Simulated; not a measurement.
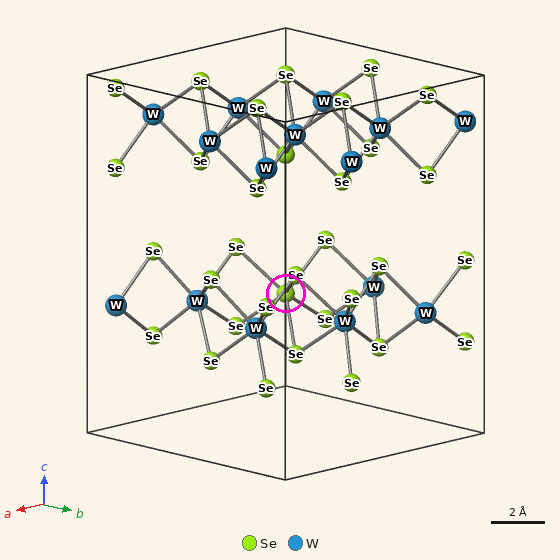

Drawn in the ball-and-stick manner and seen from a general direction. Atoms at the boundary of the supercell (the box) are drawn once for each face, edge or corner they touch. The host is WSe2, in a cell of 42 sites, and the cell carries a charge of -1. A ring marks the defect's site.

> Spot the defect.

Selenium on a tungsten site (an antisite). It is bonded to six Se in a trigonal prismatic arrangement at about 2.6 Å. Some metal-metal contacts may not be counted.

Results below were computed with DFT PBE, scalar-relativistic, plane waves, PAW; the settings were a kinetic-energy cutoff of 420 eV, a 2×2×2 sampling of the Brillouin zone, Gaussian smearing of 0.01 eV, collinear spins.

> Does the calculation give a net moment?

Yes, a net moment of 0.5 μB per cell in this solution, though bands are partly filled on the k-mesh, so it needn't be a moment of the defect.

The atoms were relaxed in the host's cell with DFT PBE, scalar-relativistic, plane waves, PAW.

Time and hardware: the PBE relaxation behind this (42 atoms in its input) took 8.1 min of wall time on 4 threads of Arm Neoverse V2, with a peak memory of 6.9 GiB. The machine was shared with other jobs. The program was a development build.
